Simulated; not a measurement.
**Single-point calculation of HfIn$_{15}$Ga$_{16}$As$_{32}$ (part 2 of 2)**

Continued. System: HfIn$_{15}$Ga$_{16}$As$_{32}$ (defect cell, 64 atoms in the cell). Method: DFT PBE, scalar-relativistic, plane waves, PAW, spin-polarised; cutoff 420 eV, 2×1×1 k-mesh, Gaussian smearing of 0.05 eV, collinear spins. The structure derives from a Materials Project entry.

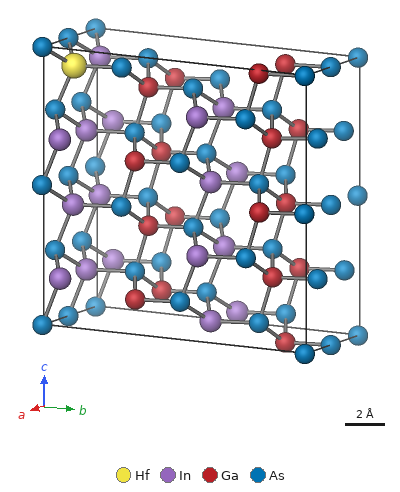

**Figure 1.** The structure (ball-and-stick view of the cell of the calculation, seen slightly off an axis). An atom can appear more than once, as a periodic image.

**What the program printed, continued**
```
  atom  60  As    -0.00046989    -0.00090460     0.00070416
  atom  61  As     0.00009003     0.00039444     0.00305979
  atom  62  As     0.00025993    -0.00009010     0.00102553
  atom  63  As     0.00175937    -0.00177505    -0.00453598
  atom  64  As     0.00481697    -0.00326280    -0.00153980
  max |Σ_I F_I| component: 8.82e-6 eV/Å
--- Band table (eV) ---
  k-point 0 ↑: bands = ["-55.2358", "-27.8241", "-27.8214", "-27.8158", "-27.8104", "-27.8102", "-27.7918", "-27.7913", "-27.7887", "-27.7886", ... 268 levels left out ..., "-6.9081", "-6.9072", "-6.9041", "-6.9036", "-6.9009", "-6.8999", "-6.8978", "-6.8950", "-6.8944", "-6.8936", "-6.8906", "-6.8839", "-6.8795", "-6.8753", "-6.8723", "-6.8686", "-6.8665", "-6.8647", "-6.8528", "-6.8514", "-6.8505", "-6.8482", "-6.8481", "-6.8274", "-6.8245", "-6.8218", "-6.8181", "-6.8176", "-6.8169",
      "-6.8068", "-6.8044", "-6.8039", "-6.7979", "-6.7974", "-6.7925", "-6.7907", "-6.7870", "-6.7769", "-6.7717", "-6.7704", "-6.7681", "-5.2201", "-5.2110", "-5.2064", "-5.2003", "-5.1922", "-5.1838", "-5.1816", "-4.5323", "-4.0766", "-4.0237", "-4.0058", "-3.8034", "-3.6386", "-3.6307", "-3.3560", "-3.3322", "-3.2126", "-3.1886", "-3.1435", "-3.1061", "-3.1005", "-3.0804", "-3.0738", "-3.0571", "-3.0496", "-3.0304", "-2.9817", "-2.8113",
      "-2.7755", "-2.7607", "-2.7375", "-2.7197", "-2.6853", "-2.6694", "-2.6280", "-2.6183", "-2.5466", "-2.5337", "-2.5317", "1.0715", "1.1979", "1.2097", "1.2294", "1.2396", "1.3058", "1.3267", "1.3704", "1.3814", "1.3944", "1.4441", "1.4999", "1.5350", "1.7013", "1.8220", "1.8638", "1.8716", "1.9556", "2.0616", "2.0694", "2.2406", "2.2820", "2.3496", "2.3864", "2.7292", "3.0727", "3.2523", "3.4425", "3.6513",
      "3.6842", "3.9869", "4.1735", "4.2390", "4.2976", "4.3218", "4.3758", "4.4778", "4.5306", "4.5506", "4.6011", "4.6508", "4.6731", "4.6806", "4.6883", "4.7307", "4.7599", "4.8057", "4.8087", "4.8574", "4.8894", "4.9130", "5.0159", "5.0521", "5.1053", "5.1225", "5.1506", "5.1815", "5.3085", "5.3446", "5.3740", "5.3955", "5.4125", "5.4412", "5.4958", "5.5698", "5.6107", "5.6260", "5.6477", "5.6779",
      "5.6992", "5.7235", "5.8111", "5.8374", "5.9280", "6.0491", "6.1194", "6.1448", "6.1939", "6.2042", "6.2234", "6.2467", "6.3078", "6.3398", "6.4072", "6.4838", "6.5023", "6.5124", "6.5807", "6.6564", "6.6712", "6.7056", "6.8000", "6.8374", "6.9158", "7.1799", "7.2844", "7.3239", "7.8548", "8.0751", "8.1912", "8.2600", "8.4347", "8.6451", "8.7455", "8.8024", "8.8464", "8.8687", "8.8765", "8.9046",
      "9.0662", "9.0803", "9.1372", "9.1526", "9.2477", "9.3348", "9.3863", "9.4309", "9.4571", "9.5293", "9.5678"]
  k-point 1 ↑: bands = ["-55.2358", "-27.8241", "-27.8214", "-27.8158", "-27.8104", "-27.8102", "-27.7918", "-27.7913", "-27.7887", "-27.7886", ... 268 levels left out ..., "-6.9103", "-6.9092", "-6.9086", "-6.9079", "-6.9056", "-6.9046", "-6.9029", "-6.9011", "-6.8996", "-6.8907", "-6.8879", "-6.8806", "-6.8775", "-6.8763", "-6.8751", "-6.8703", "-6.8661", "-6.8645", "-6.8626", "-6.8554", "-6.8526", "-6.8488", "-6.8477", "-6.8233", "-6.8217", "-6.8214", "-6.8196", "-6.8174", "-6.8168",
      "-6.8129", "-6.8100", "-6.8038", "-6.8035", "-6.7940", "-6.7931", "-6.7855", "-6.7844", "-6.7806", "-6.7804", "-6.7751", "-6.7743", "-5.2196", "-5.2112", "-5.2064", "-5.2004", "-5.1911", "-5.1838", "-5.1816", "-4.1418", "-4.1187", "-3.7717", "-3.7696", "-3.6857", "-3.6783", "-3.6579", "-3.6370", "-3.4340", "-3.4333", "-3.4201", "-3.3835", "-3.3442", "-3.3347", "-3.1022", "-3.0770", "-2.9870", "-2.9692", "-2.8729", "-2.8651", "-2.8519",
      "-2.8442", "-2.8404", "-2.8203", "-2.6860", "-2.6790", "-2.6466", "-2.6400", "-2.5984", "-2.5945", "-2.5764", "-2.5746", "1.1854", "1.1962", "1.2434", "1.2553", "1.4170", "1.4326", "1.4792", "1.5134", "1.5399", "1.5932", "1.7898", "1.8160", "1.8676", "1.8790", "1.8923", "1.9282", "1.9475", "2.1308", "2.4684", "2.5045", "2.5396", "2.5567", "2.5968", "2.8244", "2.9738", "3.0199", "3.0590", "3.2414", "3.2991",
      "3.8231", "4.0264", "4.0717", "4.0856", "4.1051", "4.1143", "4.1244", "4.1320", "4.1350", "4.1994", "4.2862", "4.3480", "4.3890", "4.4194", "4.4662", "4.6542", "4.7828", "4.8418", "4.9021", "4.9276", "4.9579", "4.9985", "5.0240", "5.0428", "5.0618", "5.0715", "5.0721", "5.1191", "5.1263", "5.1392", "5.1570", "5.1719", "5.2049", "5.2411", "5.2685", "5.3958", "5.4404", "5.4720", "5.5036", "5.5288",
      "5.5439", "5.5994", "5.6063", "5.6281", "5.6437", "5.6879", "5.6899", "5.8076", "5.8332", "5.8515", "5.8844", "5.9049", "6.0208", "6.0473", "6.0803", "6.1068", "6.1390", "6.2030", "6.3216", "6.3765", "6.4047", "6.4247", "6.4522", "6.6055", "6.6667", "6.8704", "7.0017", "8.5197", "8.6554", "8.7568", "8.9022", "9.1032", "9.1350", "9.2261", "9.3397", "9.3796", "9.3953", "9.4346", "9.5205", "9.5436",
      "9.6351", "9.6529", "9.6944", "9.7361", "9.7645", "9.7658", "9.8325", "9.8609", "9.8989", "9.9125", "9.9966"]
  k-point 0 ↓: bands = ["-55.2358", "-27.8241", "-27.8214", "-27.8158", "-27.8104", "-27.8102", "-27.7918", "-27.7913", "-27.7887", "-27.7886", ... 268 levels left out ..., "-6.9081", "-6.9072", "-6.9041", "-6.9036", "-6.9009", "-6.8999", "-6.8978", "-6.8950", "-6.8944", "-6.8936", "-6.8906", "-6.8839", "-6.8795", "-6.8753", "-6.8723", "-6.8686", "-6.8665", "-6.8647", "-6.8528", "-6.8514", "-6.8505", "-6.8482", "-6.8481", "-6.8274", "-6.8245", "-6.8218", "-6.8181", "-6.8176", "-6.8169",
      "-6.8068", "-6.8044", "-6.8039", "-6.7979", "-6.7974", "-6.7925", "-6.7907", "-6.7870", "-6.7769", "-6.7717", "-6.7704", "-6.7681", "-5.2201", "-5.2110", "-5.2064", "-5.2003", "-5.1922", "-5.1838", "-5.1816", "-4.5323", "-4.0766", "-4.0237", "-4.0058", "-3.8034", "-3.6386", "-3.6307", "-3.3560", "-3.3322", "-3.2126", "-3.1886", "-3.1435", "-3.1061", "-3.1005", "-3.0804", "-3.0738", "-3.0571", "-3.0496", "-3.0304", "-2.9817", "-2.8113",
      "-2.7755", "-2.7607", "-2.7375", "-2.7197", "-2.6853", "-2.6694", "-2.6280", "-2.6183", "-2.5466", "-2.5337", "-2.5317", "1.0715", "1.1979", "1.2097", "1.2294", "1.2396", "1.3058", "1.3267", "1.3704", "1.3814", "1.3944", "1.4441", "1.4999", "1.5350", "1.7013", "1.8220", "1.8638", "1.8716", "1.9556", "2.0616", "2.0694", "2.2406", "2.2820", "2.3496", "2.3864", "2.7292", "3.0727", "3.2523", "3.4425", "3.6513",
      "3.6842", "3.9869", "4.1735", "4.2390", "4.2976", "4.3218", "4.3758", "4.4778", "4.5306", "4.5506", "4.6011", "4.6508", "4.6731", "4.6806", "4.6883", "4.7307", "4.7599", "4.8057", "4.8087", "4.8574", "4.8894", "4.9130", "5.0159", "5.0521", "5.1053", "5.1225", "5.1506", "5.1815", "5.3085", "5.3446", "5.3740", "5.3955", "5.4125", "5.4412", "5.4958", "5.5698", "5.6107", "5.6260", "5.6477", "5.6779",
      "5.6992", "5.7235", "5.8111", "5.8374", "5.9280", "6.0491", "6.1194", "6.1448", "6.1939", "6.2042", "6.2234", "6.2467", "6.3078", "6.3398", "6.4072", "6.4838", "6.5023", "6.5124", "6.5807", "6.6564", "6.6712", "6.7056", "6.8000", "6.8374", "6.9158", "7.1799", "7.2844", "7.3239", "7.8548", "8.0751", "8.1912", "8.2600", "8.4347", "8.6451", "8.7455", "8.8024", "8.8464", "8.8687", "8.8765", "8.9046",
      "9.0662", "9.0803", "9.1372", "9.1526", "9.2477", "9.3348", "9.3863", "9.4309", "9.4571", "9.5293", "9.5678"]
  k-point 1 ↓: bands = ["-55.2358", "-27.8241", "-27.8214", "-27.8158", "-27.8104", "-27.8102", "-27.7918", "-27.7913", "-27.7887", "-27.7886", ... 268 levels left out ..., "-6.9103", "-6.9092", "-6.9086", "-6.9079", "-6.9056", "-6.9046", "-6.9029", "-6.9011", "-6.8996", "-6.8907", "-6.8879", "-6.8806", "-6.8775", "-6.8763", "-6.8751", "-6.8703", "-6.8661", "-6.8645", "-6.8626", "-6.8554", "-6.8526", "-6.8488", "-6.8477", "-6.8233", "-6.8217", "-6.8214", "-6.8196", "-6.8174", "-6.8168",
      "-6.8129", "-6.8100", "-6.8038", "-6.8035", "-6.7940", "-6.7931", "-6.7855", "-6.7844", "-6.7806", "-6.7804", "-6.7751", "-6.7743", "-5.2196", "-5.2112", "-5.2064", "-5.2004", "-5.1911", "-5.1838", "-5.1816", "-4.1418", "-4.1187", "-3.7717", "-3.7696", "-3.6857", "-3.6783", "-3.6579", "-3.6370", "-3.4340", "-3.4333", "-3.4201", "-3.3835", "-3.3442", "-3.3347", "-3.1022", "-3.0770", "-2.9870", "-2.9692", "-2.8729", "-2.8651", "-2.8519",
      "-2.8442", "-2.8404", "-2.8203", "-2.6860", "-2.6790", "-2.6466", "-2.6400", "-2.5984", "-2.5945", "-2.5764", "-2.5746", "1.1854", "1.1962", "1.2434", "1.2553", "1.4170", "1.4326", "1.4792", "1.5134", "1.5399", "1.5932", "1.7898", "1.8160", "1.8676", "1.8790", "1.8923", "1.9282", "1.9475", "2.1308", "2.4684", "2.5045", "2.5396", "2.5567", "2.5968", "2.8244", "2.9738", "3.0199", "3.0590", "3.2414", "3.2991",
      "3.8231", "4.0264", "4.0717", "4.0856", "4.1051", "4.1143", "4.1244", "4.1320", "4.1350", "4.1994", "4.2862", "4.3480", "4.3890", "4.4194", "4.4662", "4.6542", "4.7828", "4.8418", "4.9021", "4.9276", "4.9579", "4.9985", "5.0240", "5.0428", "5.0618", "5.0715", "5.0721", "5.1191", "5.1263", "5.1392", "5.1570", "5.1719", "5.2049", "5.2411", "5.2685", "5.3958", "5.4404", "5.4720", "5.5036", "5.5288",
      "5.5439", "5.5994", "5.6063", "5.6281", "5.6437", "5.6879", "5.6899", "5.8076", "5.8332", "5.8515", "5.8844", "5.9049", "6.0208", "6.0473", "6.0803", "6.1068", "6.1390", "6.2030", "6.3216", "6.3765", "6.4047", "6.4247", "6.4522", "6.6055", "6.6667", "6.8704", "7.0017", "8.5197", "8.6554", "8.7568", "8.9022", "9.1032", "9.1350", "9.2261", "9.3397", "9.3796", "9.3953", "9.4346", "9.5205", "9.5436",
      "9.6351", "9.6529", "9.6944", "9.7361", "9.7645", "9.7658", "9.8325", "9.8609", "9.8989", "9.9125", "9.9966"]
--- Löwdin populations: 64 sites ---
  site symbol       q [e]    m [muB]
     0     Hf     25.1678    -0.0000
     1     In     12.7353     0.0000
     2     In     12.7303     0.0000
     3     In     12.7237     0.0000
     4     In     12.7304     0.0000
     5     In     12.7202     0.0000
     6     In     12.7231     0.0000
     7     In     12.7207     0.0000
     8     In     12.7256    -0.0000
     9     In     12.7206    -0.0000
    10     In     12.7323     0.0000
    11     In     12.7222    -0.0000
    12     In     12.7319     0.0000
    13     In     12.7218    -0.0000
    14     In     12.7211    -0.0000
    15     In     12.7202     0.0000
    16     Ga     12.9308     0.0000
    17     Ga     12.9294     0.0000
    18     Ga     12.9281    -0.0000
    19     Ga     12.9341     0.0000
    20     Ga     12.9278    -0.0000
    21     Ga     12.9319     0.0000
    22     Ga     12.9277    -0.0000
    23     Ga     12.9244    -0.0000
    24     Ga     12.9273    -0.0000
    25     Ga     12.9253     0.0000
    26     Ga     12.9286    -0.0000
    27     Ga     12.9255    -0.0000
    28     Ga     12.9282    -0.0000
    29     Ga     12.9260    -0.0000
    30     Ga     12.9323     0.0000
    31     Ga     12.9272     0.0000
    32     As     15.2747     0.0000
    33     As     15.2727     0.0000
    34     As     15.2761     0.0000
    35     As     15.1964     0.0000
    36     As     15.1951     0.0000
    37     As     15.1964     0.0000
    38     As     15.1952     0.0000
    39     As     15.2025     0.0000
    40     As     15.1942     0.0000
    41     As     15.2021     0.0000
    42     As     15.1875     0.0000
    43     As     15.2023    -0.0000
    44     As     15.1998     0.0000
    45     As     15.2008     0.0000
    46     As     15.1946     0.0000
    47     As     15.2021     0.0000
    48     As     15.2114     0.0000
    49     As     15.0877     0.0000
    50     As     15.0870    -0.0000
    51     As     15.0805     0.0000
    52     As     15.0869    -0.0000
    53     As     15.0811     0.0000
    54     As     15.0850     0.0000
    55     As     15.0838     0.0000
    56     As     15.0847     0.0000
    57     As     15.0785     0.0000
    58     As     15.0864    -0.0000
    59     As     15.0832     0.0000
    60     As     15.0844    -0.0000
    61     As     15.0843     0.0000
    62     As     15.0809     0.0000
    63     As     15.0735     0.0000
  spilling = 0.001371 (of n_electrons = 909.000000)
--- Band densities, each state counted as filled ---
  window                                       electrons  max residual (eV)  cut levels
  e_range: [-0.25, 0.25]             0.000000 + 0.000000                  -           0
  e_range: [-1.2, 0]               10.500000 + 10.500000             6.6e-6           0
  e_range: [0, 1.2]                  5.000000 + 5.000000             4.7e-6           0
```

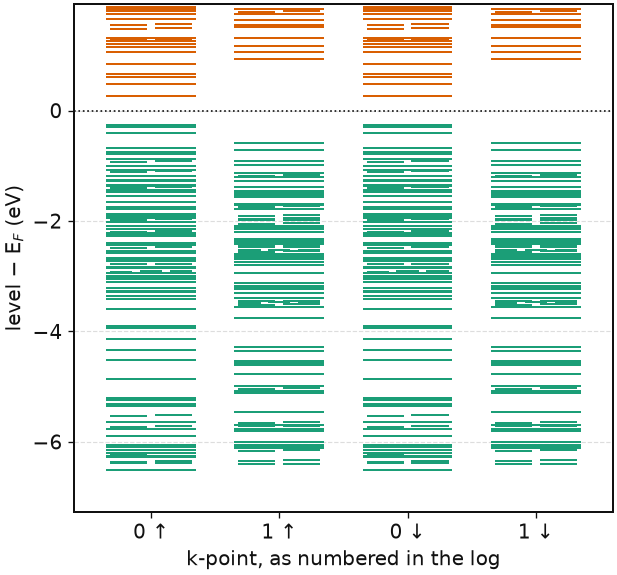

**Figure 2.** Kohn–Sham levels near the Fermi level (dotted) at the few k-points that the log prints; levels within 0.02 eV of each other stand side by side. The system is metallic on the full mesh.

**Key numbers**

- outcome: converged
- electrons treated: 909
- free energy: −315630.1528 eV
- Fermi energy: 7.589 eV
- gap on the k-point mesh: none (metallic)
- net moment of the cell: 0.00 μB
- integrated absolute moment: 0.00 μB
- largest force (length of the vector): 0.030 eV/Å
- hardware: 8 threads of Arm Neoverse V2, 24 GiB of memory available, shared host
- wall time: 9.4 min (CPU time 73 min)
- peak memory: 14 GiB

Spin–orbit coupling is left out, which matters for Hf.
